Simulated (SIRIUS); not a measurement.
# PtSe2 (Sudovikovite) (P-3m1) in SIRIUS: convergence with density cutoff

Aim: find how far density cutoff must go before the results for PtSe2 (Sudovikovite) settle, at PBE. This setting moves, with any that are tied to it; all else stays.

Program: SIRIUS 7.10.0. These are calculated values, not measurements. Logs are shortened: lines on timing, memory, paths and dates and some standing lists are left out, and cuts for length are marked. The log counts tension as positive stress, the text compression.

### 1 Starting point

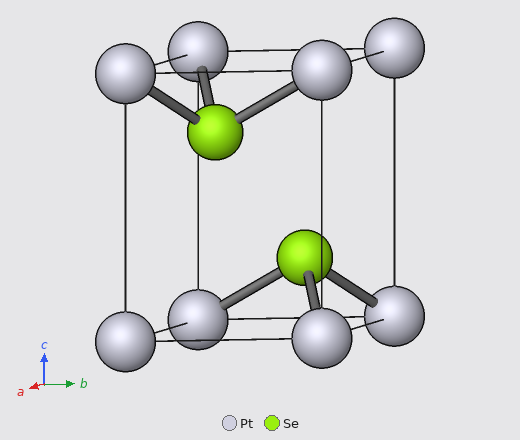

The structure, seen slightly off an axis (platinum light grey, selenium green).

### 2 With density cutoff 2666.7 eV

The input, sirius.json:

```json
{
  "control": {
    "processing_unit": "cpu",
    "verbosity": 2,
    "num_bands_to_print": 22,
    "print_forces": true,
    "print_stress": true
  },
  "parameters": {
    "electronic_structure_method": "pseudopotential",
    "xc_functionals": ["XC_GGA_X_PBE", "XC_GGA_C_PBE"],
    "gk_cutoff": 6.4,
    "pw_cutoff": 14.0,
    "ngridk": [8, 8, 5],
    "shiftk": [0, 0, 0],
    "smearing": "gaussian",
    "smearing_width": 0.0018374661,
    "num_bands": 22,
    "num_mag_dims": 0,
    "num_dft_iter": 100,
    "energy_tol": 1e-08,
    "density_tol": 1e-06
  },
  "iterative_solver": {
    "type": "davidson",
    "min_tolerance": 1e-10
  },
  "mixer": {
    "type": "anderson",
    "beta": 0.7,
    "max_history": 8
  },
  "settings": {
    "tol_ne": 1e-10
  },
  "unit_cell": {
    "lattice_vectors": [
      [7.037340088106, 0.0, 0.0],
      [-3.518670044053, 6.094515291383, 0.0],
      [0.0, 0.0, 9.565793642856]
    ],
    "atom_coordinate_units": "lattice",
    "atom_types": ["Pt", "Se"],
    "atom_files": {
      "Pt": "Pt.json",
      "Se": "Se.json"
    },
    "atoms": {
      "Pt": [
        [0.0, 0.0, 0.0]
      ],
      "Se": [
        [0.6666666667, 0.3333333333, 0.75],
        [0.3333333333, 0.6666666667, 0.25]
      ]
    }
  }
}
```

Potentials or basis: GBRV 1.5 PBE (ultrasoft).

Run with:

```sh
> upf_to_json pt_pbe_v1.4.uspp.F.UPF
> upf_to_json se_pbe_v1.uspp.F.UPF
> OMP_NUM_THREADS=1 sirius.scf --input=sirius.json --output=out.json --task=0
```

It took 65 s on 1 thread of Arm Neoverse V1, shared host; peak memory 0.36 GiB.

What came out:

```
Free energy            : -4054.2439 eV
Pressure               : 6.9 GPa
Largest force          : 0.575 eV/Å
Band gap on the k mesh : none (metal or under the smearing width)
```

### 3 With density cutoff 3483.1 eV

sirius.json, as its differences from that of step 2:

```diff
@@ -12,3 +12,3 @@
     "gk_cutoff": 6.4,
-    "pw_cutoff": 14.0,
+    "pw_cutoff": 16.0,
     "ngridk": [8, 8, 5],
```

Potentials or basis: GBRV 1.5 PBE (ultrasoft).

Run with:

```sh
> upf_to_json pt_pbe_v1.4.uspp.F.UPF
> upf_to_json se_pbe_v1.uspp.F.UPF
> OMP_NUM_THREADS=1 sirius.scf --input=sirius.json --output=out.json --task=0
```

Wall time 71 s (1 thread of Arm Neoverse V1, shared host); peak memory 0.41 GiB.

Results:

```
Free energy            : -4054.2442 eV
Pressure               : 6.9 GPa
Largest force          : 0.575 eV/Å
Band gap on the k mesh : none (metal or under the smearing width)
```

### 4 With density cutoff 4408.2 eV

sirius.json, as its differences from that of step 3:

```diff
@@ -12,3 +12,3 @@
     "gk_cutoff": 6.4,
-    "pw_cutoff": 16.0,
+    "pw_cutoff": 18.0,
     "ngridk": [8, 8, 5],
```

Run with:

```sh
> upf_to_json pt_pbe_v1.4.uspp.F.UPF
> upf_to_json se_pbe_v1.uspp.F.UPF
> OMP_NUM_THREADS=1 sirius.scf --input=sirius.json --output=out.json --task=0
```

It took 75 s on 1 thread of Arm Neoverse V1, shared host; peak memory 0.47 GiB.

The run converged. Its results:

```
Free energy            : -4054.2442 eV
Pressure               : 6.9 GPa
Largest force          : 0.578 eV/Å
Band gap on the k mesh : none (metal or under the smearing width)
```

### 5 With density cutoff 5442.3 eV

sirius.json, as its differences from that of step 4:

```diff
@@ -12,3 +12,3 @@
     "gk_cutoff": 6.4,
-    "pw_cutoff": 18.0,
+    "pw_cutoff": 20.0,
     "ngridk": [8, 8, 5],
```

Run with:

```sh
> upf_to_json pt_pbe_v1.4.uspp.F.UPF
> upf_to_json se_pbe_v1.uspp.F.UPF
> OMP_NUM_THREADS=1 sirius.scf --input=sirius.json --output=out.json --task=0
```

Wall time 73 s (1 thread of Arm Neoverse V1, shared host); peak memory 0.55 GiB.

Results (log left out):

```yaml
Free_energy: -4054.2441 eV
Pressure: 6.9 GPa
Largest_force: 0.576 eV/Å
Band_gap_on_the_k_mesh: none (metal or under the smearing width)
```

### 6 With density cutoff 7197.4 eV

sirius.json, as its differences from that of step 5:

```diff
@@ -12,3 +12,3 @@
     "gk_cutoff": 6.4,
-    "pw_cutoff": 20.0,
+    "pw_cutoff": 23.0,
     "ngridk": [8, 8, 5],
@@ -37,6 +37,7 @@
     "lattice_vectors": [
-      [7.037340088106, 0.0, 0.0],
-      [-3.518670044053, 6.094515291383, 0.0],
-      [0.0, 0.0, 9.565793642856]
+      [1.0, 0.0, 0.0],
+      [-0.5, 0.866025403786, 0.0],
+      [0.0, 0.0, 1.359291084855]
     ],
+    "lattice_vectors_scale": 7.0373400881,
     "atom_coordinate_units": "lattice",
```

Potentials or basis: GBRV 1.5 PBE (ultrasoft).

Run with:

```sh
> upf_to_json pt_pbe_v1.4.uspp.F.UPF
> upf_to_json se_pbe_v1.uspp.F.UPF
> OMP_NUM_THREADS=1 sirius.scf --input=sirius.json --output=out.json --task=0
```

Wall time 76 s (1 thread of Arm Neoverse V1, shared host); peak memory 0.69 GiB.

Results (log left out):

- Free energy: -4054.2441 eV
- Pressure: 6.9 GPa
- Largest force: 0.576 eV/Å
- Band gap on the k mesh: none (metal or under the smearing width)

### 7 With density cutoff 9197.4 eV

sirius.json, as its differences from that of step 6:

```diff
@@ -12,3 +12,3 @@
     "gk_cutoff": 6.4,
-    "pw_cutoff": 23.0,
+    "pw_cutoff": 26.0,
     "ngridk": [8, 8, 5],
```

Run with:

```sh
> upf_to_json pt_pbe_v1.4.uspp.F.UPF
> upf_to_json se_pbe_v1.uspp.F.UPF
> OMP_NUM_THREADS=1 sirius.scf --input=sirius.json --output=out.json --task=0
```

Wall time 81 s (1 thread of Arm Neoverse V1, shared host); peak memory 0.9 GiB.

Results (log left out):

```yaml
Free_energy: -4054.2440 eV
Pressure: 6.9 GPa
Largest_force: 0.576 eV/Å
Band_gap_on_the_k_mesh: none (metal or under the smearing width)
```

### 8 With density cutoff 12245.1 eV

sirius.json, as its differences from that of step 7:

```diff
@@ -12,3 +12,3 @@
     "gk_cutoff": 6.4,
-    "pw_cutoff": 26.0,
+    "pw_cutoff": 30.0,
     "ngridk": [8, 8, 5],
```

Potentials or basis: GBRV 1.5 PBE (ultrasoft).

Run with:

```sh
> upf_to_json pt_pbe_v1.4.uspp.F.UPF
> upf_to_json se_pbe_v1.uspp.F.UPF
> OMP_NUM_THREADS=1 sirius.scf --input=sirius.json --output=out.json --task=0
```

The log of the run:

```text
[info] SIRIUS version : 7.10.0
[info] number of MPI ranks           : 1
[info] MPI grid                      : 1 1
[info] maximum number of OMP threads : 1
[fft] FFT context for density and potential
[fft] =====================================
[fft]   comm size                             : 1
[fft]   plane wave cutoff                     : 30
[fft]   grid size                             : 72 72 96   total : 497664
[fft]   grid limits                           : -35 36   -35 36   -47 48
[fft]   number of G-vectors within the cutoff : 93553
[fft]   local number of G-vectors             : 93553
[fft]   number of G-shells                    : 8776
[fft] FFT context for coarse grid
[fft] =====================================
[fft]   comm size                             : 1
[fft]   plane wave cutoff                     : 12.8
[fft]   grid size                             : 32 32 45   total : 46080
[fft]   grid limits                           : -15 16   -15 16   -22 22
[fft]   number of G-vectors within the cutoff : 7289
[fft]   local number of G-vectors             : 7289
[fft]   number of G-shells                    : 795
[unit cell] lattice vectors
[unit cell]   a1 :       7.0373400881      0.0000000000      0.0000000000
[unit cell]   a2 :      -3.5186700440      6.0945152914      0.0000000000
[unit cell]   a3 :       0.0000000000      0.0000000000      9.5657936428
[unit cell] reciprocal lattice vectors
[unit cell]   b1 :       0.8928352515      0.5154786728     -0.0000000000
[unit cell]   b2 :       0.0000000000      1.0309573455      0.0000000000
[unit cell]   b3 :       0.0000000000     -0.0000000000      0.6568388930
[unit cell] unit cell volume :       410.26901457 [a.u.^3]
[unit cell] 1/sqrt(omega)    :         0.04937029
[unit cell] MT volume        :         0.00000000 ( 0.00%)
[unit cell] IT volume        :       410.26901457 (100.00%)
[unit cell] number of atom types : 2
[unit cell] type id : 0 symbol : Pt mt_radius : 154.979228 num_atoms : 1
[unit cell] type id : 1 symbol : Se mt_radius : 204.608162 num_atoms : 2
[unit cell] total number of atoms : 3
[unit cell] number of symmetry classes : 2
[unit cell] number of PAW atoms : 0
[unit cell] atom id  type id  class id             position                      vector_field
[unit cell] ------------------------------------------------------------------------------------------
[unit cell]      0        0        0      0.00000   0.00000   0.00000      0.00000   0.00000   0.00000
[unit cell]      1        1        1      0.66667   0.33333   0.75000      0.00000   0.00000   0.00000
[unit cell]      2        1        1      0.33333   0.66667   0.25000      0.00000   0.00000   0.00000
[unit cell] atom id         position (Cartesian, a.u.)
[unit cell] ---------------------------------------------
[unit cell]      0       0.000000    0.000000    0.000000
[unit cell]      1       3.518670    2.031505    7.174345
[unit cell]      2      -0.000000    4.063010    2.391448
[unit cell] class id : 0 atom id : 0
[unit cell] class id : 1 atom id : 1 2
[unit cell] minimum bond length:     4.714560
[unit cell] total number of pseudo wave-functions: 20
[... 408 lines left out ...]
[diagonalize] ik:   38   -1.568150   -1.567981   -1.564490   -0.097935   -0.090711    0.160259    0.170987    0.207759    0.228101    0.245088    0.284770    0.296752    0.315693    0.337267    0.454173    0.481845    0.624048    0.654641    0.688752    0.734186    0.753724    0.769578
[diagonalize] ik:   39   -1.568155   -1.568035   -1.564483   -0.093136   -0.088294    0.157638    0.177051    0.198040    0.234331    0.246955    0.273181    0.278528    0.318038    0.327670    0.467113    0.485671    0.627600    0.666446    0.697016    0.711894    0.763197    0.790227
[find] Charges and magnetic moments
[find] --------------------------------------------------------------------------------
[find] total charge          : 28.000000
[find] Energy
[find] --------------------------------------------------------------------------------
[find] valence_eval_sum               :      -5.16060632
[find] <rho|V^{XC}>                   :     -20.57107447
[find] <rho|E^{XC}>                   :     -58.18641790
[find] <mag|B^{XC}>                   :       0.00000000
[find] <rho|V^{H}>                    :      60.56553930
[find] one-electron contribution      :     -45.15507115 (Ha),     -90.31014230 (Ry)
[find] hartree contribution           :      30.28276965
[find] xc contribution                :     -58.18641790
[find] ewald contribution             :     -75.93195750
[find] PAW contribution               :       0.00000000
[find] smearing (-TS)                 :      -0.00004323
[find] SCF correction                 :      -0.00000014
[find] Total energy                   :    -148.99067704 (Ha),    -297.98135408 (Ry)
[find] Free energy (E-TS)             :    -148.99072028 (Ha),    -297.98144055 (Ry)
[find] band gap (eV)                  :       0.00000000
[find] Efermi                         :       0.41543257
[find] iteration : 22, RMS : 4.571148425700e-08, energy difference : 3.248601387895e-10
[find] Hartree energy of density residual : 4.285979356069e-14
[find] bands are converged : true
[find] iterative solver converged : true
[find] converged after 23 SCF iterations!
[find] Charges and magnetic moments
[find] --------------------------------------------------------------------------------
[find] total charge          : 28.000000
[find] Energy
[find] --------------------------------------------------------------------------------
[find] valence_eval_sum               :      -5.16060632
[find] <rho|V^{XC}>                   :     -20.57107447
[find] <rho|E^{XC}>                   :     -58.18641790
[find] <mag|B^{XC}>                   :       0.00000000
[find] <rho|V^{H}>                    :      60.56553930
[find] one-electron contribution      :     -45.15507115 (Ha),     -90.31014230 (Ry)
[find] hartree contribution           :      30.28276965
[find] xc contribution                :     -58.18641790
[find] ewald contribution             :     -75.93195750
[find] PAW contribution               :       0.00000000
[find] smearing (-TS)                 :      -0.00004323
[find] SCF correction                 :      -0.00000014
[find] Total energy                   :    -148.99067704 (Ha),    -297.98135408 (Ry)
[find] Free energy (E-TS)             :    -148.99072028 (Ha),    -297.98144055 (Ry)
[find] band gap (eV)                  :       0.00000000
[find] Efermi                         :       0.41543257
[ground_state] === stress tensor components [kbar] ===
[ground_state] === stress_kin ===
[ground_state] -16586.827965    0.000000    0.000000
[ground_state]     0.000000-16586.827965    0.000000
[ground_state]     0.000000    0.000000-16774.256874
[ground_state] === stress_har ===
[ground_state] -11833.964668    0.000000    0.000000
[ground_state]     0.000000-11833.964668   -0.000000
[ground_state]     0.000000   -0.000000 1951.696946
[ground_state] === stress_ewald ===
[ground_state] 11786.471865   -0.000000    0.000000
[ground_state]    -0.00000011786.471865   -0.000000
[ground_state]     0.000000   -0.00000030879.012083
[ground_state] === stress_vloc ===
[ground_state] 15295.375285   -0.000000   -0.000000
[ground_state]    -0.00000015295.375284    0.000000
[ground_state]    -0.000000    0.000000-17362.803996
[ground_state] === stress_xc ===
[ground_state] -26521.919029    0.000000   -0.000000
[ground_state]     0.000000-26521.919029   -0.000000
[ground_state]    -0.000000   -0.000000-26515.271025
[ground_state] === stress_core ===
[ground_state] 31819.210384   -0.000000    0.000000
[ground_state]    -0.00000031819.210384    0.000000
[ground_state]     0.000000    0.00000031821.507793
[ground_state] === stress_nonloc ===
[ground_state] -3384.089754    0.000000   -0.000000
[ground_state]     0.000000-3384.089754    0.000000
[ground_state]    -0.000000    0.000000-3418.751229
[ground_state] === stress_us ===
[ground_state]  -649.033385    0.000000    0.000000
[ground_state]     0.000000 -649.033385   -0.000000
[ground_state]     0.000000   -0.000000 -638.176679
[ground_state] === stress_us_nl ===
[ground_state] -4033.123139    0.000000   -0.000000
[ground_state]     0.000000-4033.123139   -0.000000
[ground_state]    -0.000000   -0.000000-4056.927908
[ground_state] === stress_total ===
[ground_state]   -74.777268    0.000000    0.000000
[ground_state]     0.000000  -74.777268    0.000000
[ground_state]     0.000000    0.000000  -57.042981
[ground_state] ==== total Forces in Ha/bohr =====
[ground_state] atom:    0, force:       0.0000000      0.0000000      0.0000000
[ground_state] atom:    1, force:       0.0000000     -0.0000000     -0.0111997
[ground_state] atom:    2, force:      -0.0000000      0.0000000      0.0111997
[ground_state] ==== ultrasoft contribution from Qij =====
[ground_state] atom:    0, force:       0.0000000      0.0000000      0.0000000
[ground_state] atom:    1, force:       0.0000000     -0.0000000     -0.0446648
[ground_state] atom:    2, force:      -0.0000000      0.0000000      0.0446648
[ground_state] ==== non-local contribution from Beta-projector =====
[ground_state] atom:    0, force:       0.0000000      0.0000000      0.0000000
[ground_state] atom:    1, force:       0.0000000      0.0000000      0.2309029
[ground_state] atom:    2, force:      -0.0000000      0.0000000     -0.2309029
[ground_state] ==== contribution from local potential =====
[ground_state] atom:    0, force:       0.0000000      0.0000000      0.0000000
[ground_state] atom:    1, force:       0.0000000     -0.0000000      4.1021691
[ground_state] atom:    2, force:      -0.0000000      0.0000000     -4.1021691
[ground_state] ==== contribution from core density =====
[ground_state] atom:    0, force:       0.0000000      0.0000000      0.0000000
[ground_state] atom:    1, force:      -0.0000000      0.0000000     -0.0217945
[ground_state] atom:    2, force:       0.0000000      0.0000000      0.0217945
[ground_state] ==== Ewald forces from ions =====
[ground_state] atom:    0, force:       0.0000000      0.0000000      0.0000000
[ground_state] atom:    1, force:       0.0000000     -0.0000000     -4.2778126
[ground_state] atom:    2, force:      -0.0000000      0.0000000      4.2778126
[~DFT_ground_state] local op. applied: 46254
[~DFT_ground_state] evp. work count: 9143.78
[~DFT_ground_state] number of iterative solver steps: 2390
```

Wall time 90 s (1 thread of Arm Neoverse V1, shared host); peak memory 1.2 GiB.

Results:

| Property | Result |
| --- | --- |
| Free energy | -4054.2440 eV |
| Pressure | 6.9 GPa |
| Largest force | 0.576 eV/Å |
| Band gap on the k mesh | none (metal or under the smearing width) |

### 9 The series at a glance

```csv
density cutoff,"energy less the tightest run, at zero smearing (meV/atom)",largest force (eV/Å),SCF cycles,CPU time (s),peak memory (GiB)
2666.7 eV,0.04,0.575,23,65,0.36
3483.1 eV,-0.06,0.575,23,71,0.41
4408.2 eV,-0.05,0.578,24,75,0.47
5442.3 eV,0.00,0.576,23,73,0.55
7197.4 eV,-0.01,0.576,23,76,0.69
9197.4 eV,0.00,0.576,23,81,0.9
12245.1 eV,0.00,0.576,23,90,1.2
```

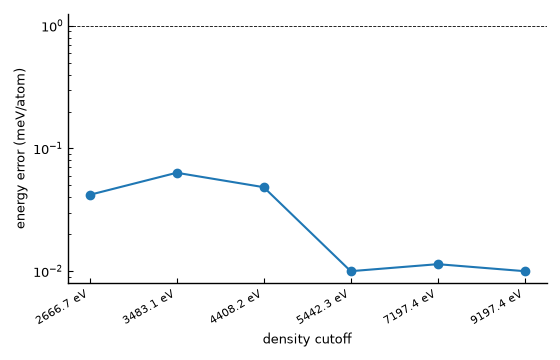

Size of the energy error against the tightest run, which is left out; errors under 0.01 meV/atom are drawn at 0.01, and the dashed line marks 1 meV/atom.

Against the tightest run, the energy stays within 1 meV/atom from 2666.7 eV on; the largest force stays within 0.005 eV/Å from 2666.7 eV on. The tightest run that finished is the yardstick and may itself not be fully converged.
